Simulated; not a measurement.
**Nudged elastic band of Ti$_{18}$H (part 3 of 3)**

Ti$_{18}$H (defect cell, 19 atoms in the cell); DFT PBEsol, scalar-relativistic, plane waves, PAW, no spin polarisation; cutoff 420 eV, 4×4×4 k-mesh, Gaussian smearing of 0.1 eV. The structure derives from an entry of the Crystallography Open Database. It belongs to a series of runs on one base structure; here: climbing-image band for the jump of H by 2.15 A.

Geometry of the input (Å; fractional positions):
```
4.3507  -2.5119  -4.5910
-4.3507  -2.5119  -4.5910
0.0000  5.0237  -4.5910
Ti 0.1403  0.4721  0.1382
Ti 0.8049  0.4721  0.4736
Ti 0.4721  0.1403  0.1382
Ti 0.4677  0.4677  0.8010
Ti 0.1405  0.1405  0.4738
Ti 0.8100  0.8100  0.1433
Ti 0.8049  0.1403  0.8054
Ti 0.4721  0.8049  0.4736
Ti 0.1403  0.8049  0.8054
Ti 0.1925  0.1925  0.8618
Ti 0.8613  0.1946  0.1946
Ti 0.5213  0.8685  0.8546
Ti 0.5284  0.1925  0.5258
Ti 0.1946  0.8613  0.1947
Ti 0.8685  0.5213  0.8546
Ti 0.8613  0.8613  0.5279
Ti 0.5213  0.5213  0.2018
Ti 0.1925  0.5284  0.5258
H  0.6733  0.6733  0.0066
```

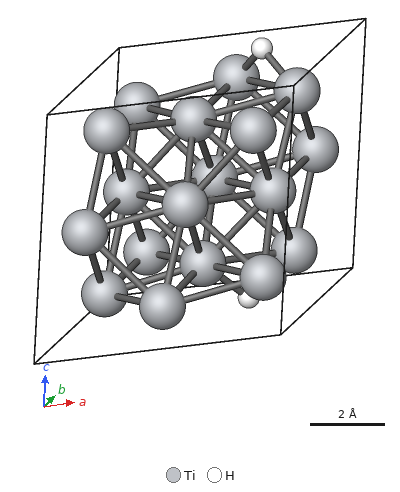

**Figure 1.** The structure as given in the input (ball-and-stick view of the cell of the calculation, seen slightly off an axis).

Output, continued:
```
  k-point 1: bands = ["-42.5974", "-42.5554", "-42.5191", "-42.5176", "-42.5070", "-42.4901", "-42.4830", "-42.4743", "-42.4564", "-42.4432", "-42.4370", "-42.4288", "-42.4056", "-42.3710", "-42.3705", "-42.3565", "-42.2710", "-42.2602", "-19.2790", "-19.2412", "-19.2094", "-19.1803", "-19.1596", "-19.1538", "-19.1448", "-19.1413", "-19.1393", "-19.1301", "-19.1006", "-19.0940", "-19.0837", "-19.0828", "-19.0535", "-19.0434", "-18.9756", "-18.9449", "-18.9443", "-18.9411", "-18.8999", "-18.8548", "-18.8438", "-18.8288", "-18.8126", "-18.8088", "-18.7749", "-18.7694", "-18.7622", "-18.7478", "-18.7456", "-18.7363", "-18.7277", "-18.7140", "-18.7128", "-18.6940", "-18.6822", "-18.6806", "-18.6736", "-18.6640", "-18.6546", "-18.6428", "-18.6368", "-18.6334", "-18.6258", "-18.5985", "-18.5847", "-18.5533", "-18.5425", "-18.5341", "-18.5169", "-18.5086", "-18.4674", "-18.4241", "7.1846", "8.6871", "9.6761", "10.8397", "10.8695", "10.9069", "11.0586", "11.1596", "11.2544", "11.2571", "11.3828", "11.6422", "11.9690", "11.9953", "12.0039", "12.0492", "12.2678", "12.3411", "12.4360", "12.4630", "12.5601", "12.6462", "12.6725", "12.7679", "12.7755", "12.8250", "12.9426", "13.0984", "13.1022", "13.1364", "13.1502", "13.2995", "13.3727", "13.5698", "13.6036", "13.8109", "13.8324", "13.9811", "14.0932", "14.1700", "14.1887", "14.2239", "14.2908", "14.3287", "14.3606", "14.4148", "14.5807", "14.6008", "14.6424", "14.6803", "14.7295", "14.7845", "14.8097", "14.8570", "14.9488", "15.0204", "15.1161", "15.2107", "15.2566"]
  k-point 2: bands = ["-42.5946", "-42.5577", "-42.5207", "-42.5185", "-42.5057", "-42.4905", "-42.4832", "-42.4740", "-42.4559", "-42.4444", "-42.4376", "-42.4285", "-42.4028", "-42.3716", "-42.3714", "-42.3560", "-42.2709", "-42.2603", "-19.3111", "-19.2530", "-19.2116", "-19.1986", "-19.1835", "-19.1622", "-19.1577", "-19.1541", "-19.1402", "-19.1244", "-19.1104", "-19.1072", "-19.0525", "-19.0487", "-19.0318", "-19.0186", "-18.9754", "-18.9721", "-18.8790", "-18.8720", "-18.8638", "-18.8472", "-18.8468", "-18.8344", "-18.8213", "-18.7961", "-18.7912", "-18.7612", "-18.7541", "-18.7532", "-18.7478", "-18.7468", "-18.7338", "-18.7186", "-18.7092", "-18.7082", "-18.6962", "-18.6847", "-18.6749", "-18.6700", "-18.6580", "-18.6485", "-18.6327", "-18.6298", "-18.6213", "-18.6111", "-18.6010", "-18.5607", "-18.5545", "-18.5522", "-18.5127", "-18.5079", "-18.4615", "-18.4248", "7.2358", "8.7092", "9.5125", "10.5337", "10.7632", "11.1801", "11.3004", "11.4188", "11.4474", "11.5829", "11.5920", "11.6372", "11.6876", "11.6899", "11.9063", "11.9179", "12.1150", "12.1695", "12.3030", "12.3300", "12.6219", "12.7216", "12.7806", "12.7974", "12.8747", "12.9184", "12.9563", "12.9627", "13.1313", "13.2194", "13.2339", "13.3661", "13.3722", "13.4272", "13.7637", "13.8207", "13.8448", "13.9578", "14.0078", "14.0204", "14.1080", "14.1621", "14.2410", "14.2755", "14.2997", "14.3598", "14.4920", "14.5545", "14.5990", "14.7625", "14.7835", "14.8384", "14.9081", "14.9373", "14.9851", "15.0381", "15.0410", "15.1073", "15.2191"]
  k-point 31: bands = ["-42.5869", "-42.5621", "-42.5345", "-42.5114", "-42.5044", "-42.4989", "-42.4796", "-42.4747", "-42.4475", "-42.4413", "-42.4299", "-42.4276", "-42.4038", "-42.3945", "-42.3674", "-42.3507", "-42.2658", "-42.2631", "-19.2948", "-19.2831", "-19.2332", "-19.2080", "-19.1942", "-19.1836", "-19.1520", "-19.1359", "-19.1339", "-19.1228", "-19.1050", "-19.0794", "-19.0674", "-19.0233", "-19.0078", "-18.9952", "-18.9703", "-18.9518", "-18.9302", "-18.8885", "-18.8661", "-18.8363", "-18.8328", "-18.8179", "-18.8089", "-18.7990", "-18.7893", "-18.7817", "-18.7762", "-18.7627", "-18.7575", "-18.7519", "-18.7450", "-18.7311", "-18.7212", "-18.7092", "-18.6902", "-18.6847", "-18.6721", "-18.6618", "-18.6528", "-18.6393", "-18.6380", "-18.6324", "-18.6297", "-18.6084", "-18.5987", "-18.5561", "-18.5433", "-18.5271", "-18.5112", "-18.4920", "-18.4711", "-18.4441", "7.2431", "8.7200", "9.4969", "10.5349", "10.7695", "11.1395", "11.2932", "11.3999", "11.4505", "11.4727", "11.5376", "11.5722", "11.5796", "11.7024", "11.9247", "11.9711", "12.0596", "12.1356", "12.1663", "12.2940", "12.4928", "12.6069", "12.7131", "12.8115", "12.9327", "12.9825", "13.0079", "13.0919", "13.2151", "13.2300", "13.3534", "13.3980", "13.4657", "13.5797", "13.8203", "13.8305", "13.9234", "13.9975", "14.0132", "14.0727", "14.0871", "14.1520", "14.2550", "14.2698", "14.3849", "14.4012", "14.4633", "14.6040", "14.7185", "14.7673", "14.8696", "14.9050", "14.9527", "14.9714", "15.0754", "15.1059", "15.1730", "15.2025", "15.2221"]
this run last wrote the band of iteration 5 to [file]
--- NEB band (5 images, 5 band iterations, 120 SCF iterations) ---
  forward barrier  = 0.884545 eV
  backward barrier = 0.884545 eV
  lagrangian_above_aufbau_ev (what the smearing adds, to first order; not taken off the barriers): saddle image -0.045108 eV, end points -0.068110 and -0.068110 eV
  climbing image's point = of an order that was not read
  energies are F+E_penalty+E_count in eV, relative to image 0
  image     s (Å)  Δ vs image 0  max|band force component| (eV/Å)
      0    0.0000      0.000000                                 —
      1    0.6057      0.350834                          2.746e-2
  *   2    1.2113      0.884545                          3.663e-2
      3    1.8170      0.350834                          2.746e-2
      4    2.4227      0.000000                                 —
  climbing-image geometry (image 2):
  cell:  # Å, volume = 301.0273 Å³
    - [4.3506528002, -2.5118505654, -4.5909904469]
    - [-4.3506528002, -2.5118505654, -4.5909904469]
    - [0.0, 5.0237011307, -4.5909904469]
  atoms:
    - { symbol: Ti, position: [0.13850622018964806, 0.47524072568232034, 0.13033097266624008] }
    - { symbol: Ti, position: [0.8056734506782566, 0.48183056500855015, 0.45604760985643383] }
    - { symbol: Ti, position: [0.4752416988090464, 0.13850597025147282, 0.1303318000737341] }
    - { symbol: Ti, position: [0.47612456426150146, 0.47612384257087625, 0.7978032127823051] }
    - { symbol: Ti, position: [0.14662356223482725, 0.14662330904952403, 0.46815766305047857] }
    - { symbol: Ti, position: [0.8356728165828299, 0.8356701445476067, 0.1259026717422329] }
    - { symbol: Ti, position: [0.8064860424220415, 0.14873974552188018, 0.798037742699681] }
    - { symbol: Ti, position: [0.48183095449820407, 0.8056725879073117, 0.456047468166107] }
    - { symbol: Ti, position: [0.14874074164792594, 0.8064857685841701, 0.7980374305743769] }
    - { symbol: Ti, position: [0.1867097787682557, 0.1867100340718401, 0.8651756612077939] }
    - { symbol: Ti, position: [0.8580916349257868, 0.1948273663110031, 0.20300153034017687] }
    - { symbol: Ti, position: [0.5276598721989133, 0.8515027765488139, 0.8772857218556929] }
    - { symbol: Ti, position: [0.526847283875155, 0.1845935951173765, 0.5352955931125919] }
    - { symbol: Ti, position: [0.19482712035036676, 0.8580926122812551, 0.20300235571359215] }
    - { symbol: Ti, position: [0.851502367013536, 0.5276607509135571, 0.8772858721334384] }
    - { symbol: Ti, position: [0.8572087641258722, 0.8572094941657329, 0.535530118101297] }
    - { symbol: Ti, position: [0.497660502213473, 0.49766318841909396, 0.20743066302568794] }
    - { symbol: Ti, position: [0.18459258397021908, 0.526847569717931, 0.5352959087043196] }
    - { symbol: H, position: [0.6666667079841406, 0.6666666199796836, 0.16666667064381985] }
```

The last band as extended XYZ (Å, eV, eV/Å):
```
19
Lattice="4.3507 -2.5119 -4.5910 -4.3507 -2.5119 -4.5910 0.0000 5.0237 -4.5910" Properties=species:S:1:pos:R:3:forces:R:3 image=0 energy=-44546.27196
Ti   -1.4436   -0.8439   -3.4460   -0.0008  -0.0002  -0.0001
Ti    1.4478   -0.8282   -8.0369   -0.0003  -0.0008  -0.0002
Ti    1.4436   -0.8437   -3.4460    0.0008  -0.0007  -0.0001
Ti    0.0001    1.6746   -7.9720   -0.0002   0.0001  -0.0106
Ti    0.0000    1.6746   -3.4655   -0.0003   0.0001  -0.0014
Ti    0.0000   -3.3491   -8.0956    0.0001   0.0002  -0.0035
Ti    2.8915    1.6722   -8.0370   -0.0001   0.0007  -0.0002
Ti   -1.4478   -0.8283   -8.0370    0.0005  -0.0004  -0.0002
Ti   -2.8914    1.6722   -8.0370    0.0000   0.0005  -0.0003
Ti    0.0000    3.3621   -5.7238    0.0000   0.0003  -0.0010
Ti    2.9008   -1.6744   -5.7412    0.0019   0.0014   0.0037
Ti   -1.5104    0.8025  -10.3038   -0.0008  -0.0004   0.0059
Ti    1.4614    0.8308   -5.7239    0.0006  -0.0002  -0.0004
Ti   -2.9009   -1.6743   -5.7414   -0.0018   0.0008   0.0047
Ti    1.5105    0.8024  -10.3038    0.0006   0.0001   0.0061
Ti    0.0000   -1.6751  -10.3323   -0.0004  -0.0021   0.0042
Ti   -0.0001   -1.6049   -5.7127    0.0003   0.0004   0.0058
Ti   -1.4615    0.8307   -5.7238   -0.0001   0.0002  -0.0011
H     0.0001   -3.3491   -6.2124   -0.0001   0.0000  -0.0114
19
Lattice="4.3507 -2.5119 -4.5910 -4.3507 -2.5119 -4.5910 0.0000 5.0237 -4.5910" Properties=species:S:1:pos:R:3:forces:R:3 image=1 energy=-44545.92113
Ti   -1.4566   -0.8892   -3.4258    0.0177   0.0288  -0.0418
Ti    1.4328   -0.8903   -8.0237    0.0443   0.1396  -0.0664
Ti    1.4566   -0.8892   -3.4258   -0.0177   0.0288  -0.0418
Ti    0.0000    1.6254   -8.0045    0.0000   0.0593   0.0279
Ti    0.0000    1.6155   -3.4792    0.0000   0.0425   0.0094
Ti    0.0000   -3.4771   -8.2158    0.0000   0.2006   0.0399
Ti    2.8723    1.6219   -8.0416    0.0197   0.0618  -0.0092
Ti   -1.4328   -0.8903   -8.0237   -0.0443   0.1396  -0.0664
Ti   -2.8723    1.6219   -8.0416   -0.0197   0.0618  -0.0092
Ti    0.0000    3.3884   -5.6899    0.0000   0.0093  -0.0710
Ti    2.8793   -1.6439   -5.7594   -0.0142   0.0110  -0.0278
Ti   -1.4085    0.9228  -10.3459    0.0078   0.0080  -0.0128
Ti    1.4856    0.8881   -5.7187   -0.0031   0.0153  -0.0433
Ti   -2.8793   -1.6439   -5.7594    0.0142   0.0110  -0.0277
Ti    1.4085    0.9228  -10.3459   -0.0078   0.0080  -0.0128
Ti    0.0000   -1.6295  -10.3193    0.0000   0.0217  -0.0264
Ti    0.0000   -1.4852   -5.6016    0.0000  -0.0196  -0.2082
Ti   -1.4856    0.8881   -5.7187    0.0031   0.0152  -0.0433
H     0.0000   -2.9865   -6.5272    0.0000  -0.8425   0.6308
19
Lattice="4.3507 -2.5119 -4.5910 -4.3507 -2.5119 -4.5910 0.0000 5.0237 -4.5910" Properties=species:S:1:pos:R:3:forces:R:3 image=2 energy=-44545.38741
Ti   -1.4650   -0.8869   -3.4161   -0.0098  -0.0031   0.0275
Ti    1.4089   -0.9430   -8.0046   -0.0069   0.0037   0.0155
Ti    1.4650   -0.8869   -3.4161    0.0098  -0.0031   0.0275
Ti    0.0000    1.6160   -8.0345    0.0000  -0.0038   0.0100
Ti    0.0000    1.6153   -3.4956    0.0000  -0.0018   0.0366
Ti    0.0000   -3.5657   -8.2511    0.0000   0.0083   0.0305
Ti    2.8616    1.6097   -8.0492    0.0005   0.0016   0.0321
Ti   -1.4089   -0.9430   -8.0046    0.0069   0.0037   0.0155
Ti   -2.8616    1.6097   -8.0492   -0.0005   0.0016   0.0321
Ti    0.0000    3.4084   -5.6864    0.0000   0.0018  -0.0366
Ti    2.8856   -1.6250   -5.7659   -0.0098   0.0031  -0.0275
Ti   -1.4089    0.9430  -10.3593    0.0069  -0.0037  -0.0155
Ti    1.4890    0.9021   -5.7238   -0.0005  -0.0016  -0.0321
Ti   -2.8856   -1.6250   -5.7659    0.0098   0.0031  -0.0275
Ti    1.4089    0.9430  -10.3593   -0.0069  -0.0037  -0.0155
Ti    0.0000   -1.6160  -10.3295    0.0000   0.0038  -0.0100
Ti    0.0000   -1.4580   -5.5218    0.0000  -0.0083  -0.0305
Ti   -1.4890    0.9021   -5.7238    0.0005  -0.0016  -0.0321
H     0.0000   -2.5119   -6.8865    0.0000   0.0000   0.0000
19
Lattice="4.3507 -2.5119 -4.5910 -4.3507 -2.5119 -4.5910 0.0000 5.0237 -4.5910" Properties=species:S:1:pos:R:3:forces:R:3 image=3 energy=-44545.92113
Ti   -1.4714   -0.8680   -3.4226   -0.0142  -0.0110   0.0277
Ti    1.4085   -0.9228   -8.0181   -0.0078  -0.0080   0.0128
Ti    1.4713   -0.8680   -3.4226    0.0142  -0.0110   0.0278
Ti    0.0000    1.6295   -8.0447    0.0000  -0.0217   0.0264
Ti    0.0000    1.6353   -3.4920    0.0000  -0.0093   0.0710
Ti    0.0000   -3.5385   -8.1714    0.0000   0.0196   0.2082
Ti    2.8651    1.6238   -8.0543    0.0031  -0.0153   0.0433
Ti   -1.4085   -0.9228   -8.0181    0.0078  -0.0080   0.0128
Ti   -2.8651    1.6238   -8.0543   -0.0031  -0.0152   0.0433
Ti    0.0000    3.4082   -5.7028    0.0000  -0.0425  -0.0094
Ti    2.8941   -1.6226   -5.7561    0.0177  -0.0288   0.0418
Ti   -1.4328    0.8903  -10.3402   -0.0443  -0.1396   0.0664
Ti    1.4783    0.8900   -5.7314   -0.0197  -0.0618   0.0092
Ti   -2.8941   -1.6226   -5.7561   -0.0177  -0.0288   0.0418
Ti    1.4328    0.8903  -10.3402    0.0443  -0.1396   0.0664
Ti    0.0000   -1.6254  -10.3594    0.0000  -0.0593  -0.0279
Ti    0.0000   -1.5466   -5.5572    0.0000  -0.2006  -0.0399
Ti   -1.4783    0.8900   -5.7314    0.0197  -0.0618   0.0092
H     0.0000   -2.0372   -7.2458    0.0000   0.8425  -0.6308
19
Lattice="4.3507 -2.5119 -4.5910 -4.3507 -2.5119 -4.5910 0.0000 5.0237 -4.5910" Properties=species:S:1:pos:R:3:forces:R:3 image=4 energy=-44546.27196
Ti   -1.4498   -0.8376   -3.4406    0.0018  -0.0008  -0.0047
Ti    1.5104   -0.8025   -8.0602    0.0008   0.0004  -0.0059
Ti    1.4499   -0.8375   -3.4408   -0.0019  -0.0014  -0.0037
Ti    0.0000    1.6751   -8.0317    0.0004   0.0021  -0.0042
Ti    0.0000    1.6616   -3.4582    0.0000  -0.0003   0.0010
Ti    0.0001   -3.4188   -8.0602   -0.0003  -0.0004  -0.0058
Ti    2.8892    1.6810   -8.0490   -0.0006   0.0002   0.0004
Ti   -1.5105   -0.8024   -8.0602   -0.0006  -0.0001  -0.0061
Ti   -2.8892    1.6811   -8.0492    0.0001  -0.0002   0.0011
Ti    0.0000    3.3491   -5.7165    0.0003  -0.0001   0.0014
Ti    2.9070   -1.6681   -5.7360   -0.0008   0.0007   0.0001
Ti   -1.4478    0.8282  -10.3270    0.0003   0.0008   0.0002
Ti    1.4592    0.8397   -5.7360    0.0001  -0.0007   0.0002
Ti   -2.9070   -1.6680   -5.7360    0.0008   0.0002   0.0001
Ti    1.4478    0.8283  -10.3270   -0.0005   0.0004   0.0002
Ti   -0.0001   -1.6746  -10.3920    0.0002  -0.0001   0.0106
Ti    0.0000   -1.6746   -5.6774   -0.0001  -0.0002   0.0035
Ti   -1.4592    0.8397   -5.7360    0.0000  -0.0005   0.0003
H    -0.0001   -1.6746   -7.5606    0.0001   0.0000   0.0114
```

Run time: a run of the PBEsol path search behind this (19 atoms in its input) took 11 min of wall time on 4 threads of Intel Xeon Platinum 8259CL (Skylake/Cascade Lake), with a peak memory of 3.7 GiB. Command: `dft run input.yaml --threads 4 --pin off --max-ram 8192MiB --backend cpu --events-out ev --progress --plain --runs-dir out`. The host was shared with other jobs. The program was a development build.
